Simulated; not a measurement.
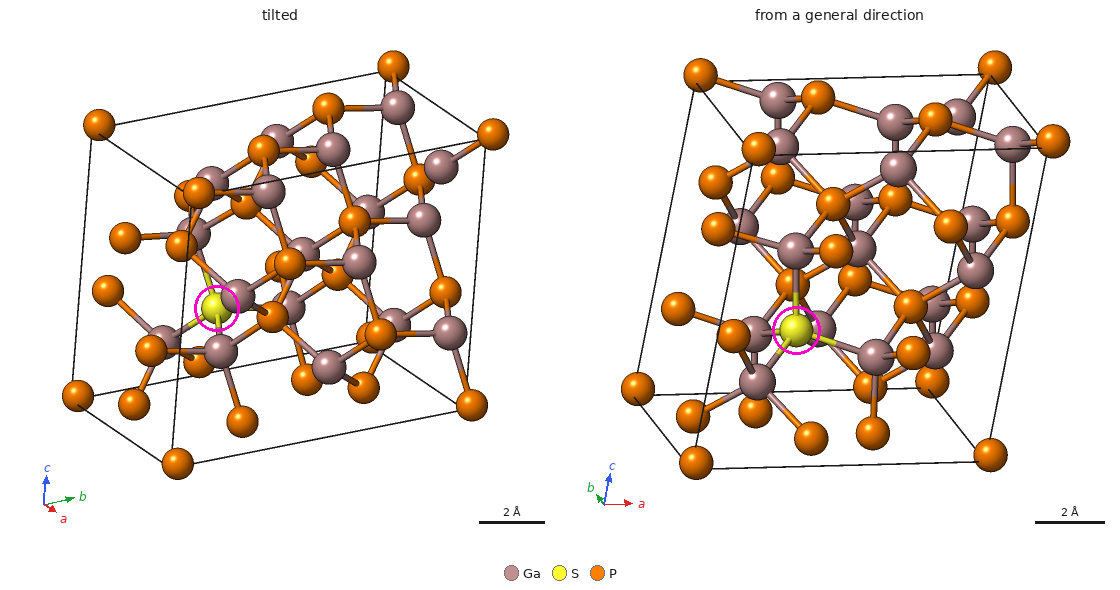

Drawn in the ball-and-stick manner and seen slightly off an axis and from a general direction. The edges of the supercell are marked. The host is GaP, in a cell of 36 sites, and the cell carries a charge of -1. A ring marks the defect's site.

Question: Name the defect and give its surroundings.

Answer: Sulfur on a phosphorus site (a substitutional impurity). It is bonded to four Ga in a tetrahedral arrangement at about 2.5 Å.

The atoms were relaxed in the host's cell with DFT PBE, scalar-relativistic, plane waves, PAW.

The PBE relaxation behind this needed 2.8 min (wall time) on 4 threads of Intel Xeon Platinum 8259CL (Skylake/Cascade Lake). Shared machine; development build.
